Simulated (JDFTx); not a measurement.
## Energy of GaN along an even scaling of the cell

System: GaN (F-43m, 2 atoms in the cell).
Method: Kohn-Sham DFT of a periodic cell, PBE, PseudoDojo-SR-PBE-0.5-standard, no spin polarisation (JDFTx 1.7.0 (patched build)).

The 7 runs differ only in the geometry, by an even scaling of the cell at fixed fractional positions. The structure derives from a Materials Project entry.

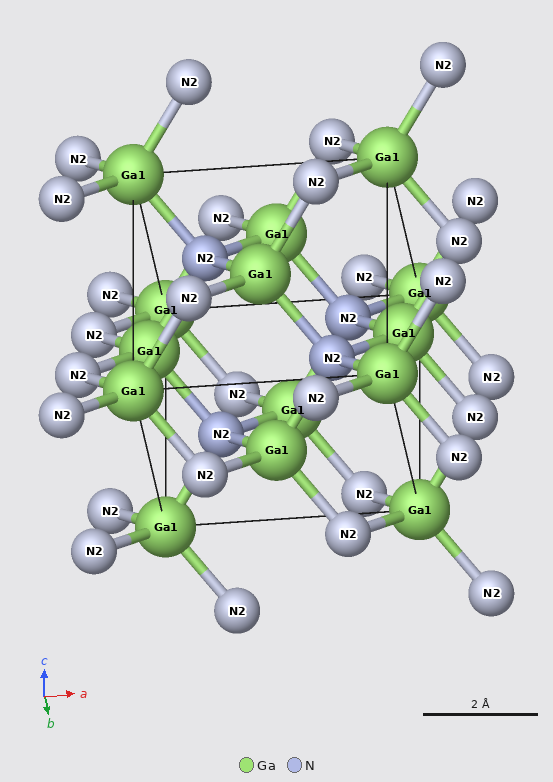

Figure 1. The structure of run 4 (ball-and-stick view of the cell 4 times as large as that of the calculation, set on its symmetry axes, seen at an oblique angle; neighbours outside the cell are drawn fainter; atoms are numbered from 1 in the order of the input).

**Input of run 4**
```
lattice \
    0.0000000000     4.2584989699     4.2584989699 \
    4.2584989699     0.0000000000     4.2584989699 \
    4.2584989699     4.2584989699     0.0000000000
coords-type Lattice
ion Ga     0.0000000000     0.0000000000     0.0000000000 1
ion N      0.2500000000     0.2500000000     0.2500000000 1

ion-species pseudo/Ga.upf
ion-species pseudo/N.upf
elec-cutoff 42 336
elec-ex-corr gga-PBE
kpoint-folding 10 10 10
elec-smearing Fermi 0.0018374661
elec-n-bands 15
electronic-SCF nIterations 100 energyDiffThreshold 1e-09
electronic-minimize nIterations 30 energyDiffThreshold 1e-7
forces-output-coords Cartesian

dump-name run.$VAR
dump End Ecomponents EigStats BandEigs Kpoints Forces Stress
```

Command:
```bash
jdftx -c 1 -i GaN.in -o GaN.out
```

Lattice vectors (Å) and fractional positions of run 4:
```
   0.000000    2.253501    2.253501
   2.253501    0.000000    2.253501
   2.253501    2.253501    0.000000
Ga  0.000000  0.000000  0.000000
N   0.250000  0.250000  0.250000
```

Run 6 differs from it as follows:
```diff
-    0.0000000000     4.2584989699     4.2584989699 \
-    4.2584989699     0.0000000000     4.2584989699 \
-    4.2584989699     4.2584989699     0.0000000000
+    0.0000000000     4.3145382775     4.3145382775 \
+    4.3145382775     0.0000000000     4.3145382775 \
+    4.3145382775     4.3145382775     0.0000000000
```

**Results, with one run withheld**

```tsv
run	volume per atom (Å³)	free energy per atom, from the lowest run given (meV)	pressure (GPa)	gap on the mesh (eV)
1	10.757	54.96	18.94	2.16
2	10.986	31.57	13.87	2.03
3	11.215	15.06	9.30	1.89
4	11.444	4.74	5.19	1.76
5	11.673	0.00	1.49	1.63
6	11.902	?	?	?
7	12.131	5.05	−4.83	1.38
```

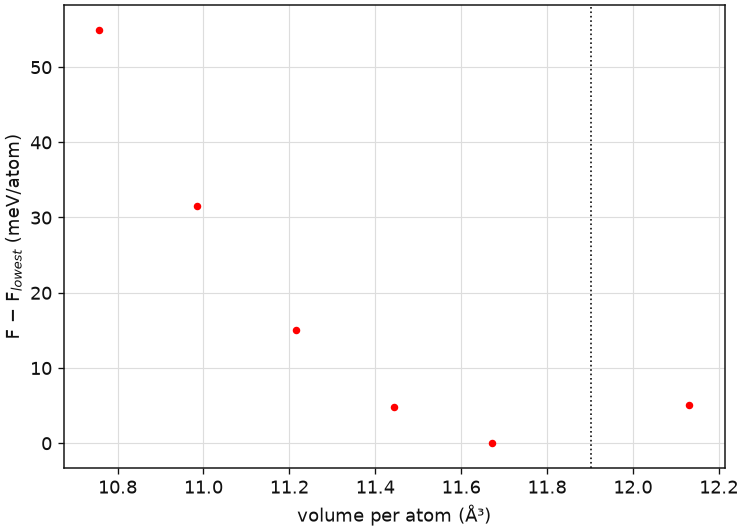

Figure 2. Free energy per atom of the runs given; the dotted line marks run 6.

Estimate the energy of run 6 from the others.

A cubic polynomial in V^(−2/3) (the Birch–Murnaghan form), fitted to the 6 runs given, misses them by under 0.01 meV per atom. With x = V^(−2/3) − 0.19797 Å⁻², it reads F = 8.1539 + 3643.1 x + 3.8644e+05 x² + 3.7565e+05 x³ (meV per atom). At run 6 it gives 0.27 meV per atom, and the run itself gives 0.27. The slope of the fit gives a pressure −dF/dV of −1.82 GPa there, and the run prints −1.84 GPa. The fit has its minimum at 11.774 Å³ per atom, where V d²F/dV² gives 172 GPa: the bulk modulus at this level, since symmetry fixes the shape and the positions. The gap on the mesh goes, without turning, from 2.16 eV in run 1 to 1.38 eV in run 7; run 6 has 1.50 eV. These are gaps of this functional on this mesh, which can miss the band edges; they aren't the measured gap.

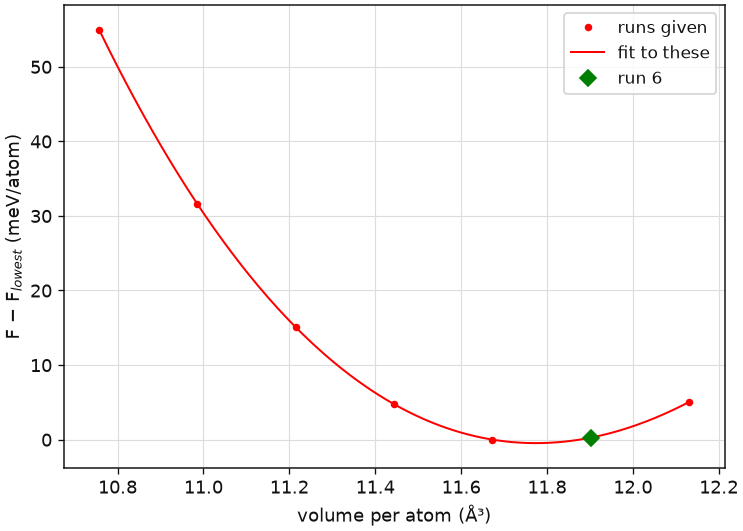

Figure 3. The fit and the withheld run.

**Some lines of the output (run 6)**
```
[...]
unit cell volume = 160.632
     Etot =      -77.1310291676090429
        F =      -77.1310291677001771
	HOMO-LUMO gap: +0.055231
	Optical gap  : +0.055231 at state 0 ( [ +0.000000 +0.000000 +0.000000 ] spin 0 )
```

Run times: 7 timed runs behind this (PBE equation of state; inputs of 2 atoms) took 61 to 63 s of wall time each (median 62 s), on one thread of Arm Neoverse V1. The hosts were shared, so the times are rough.
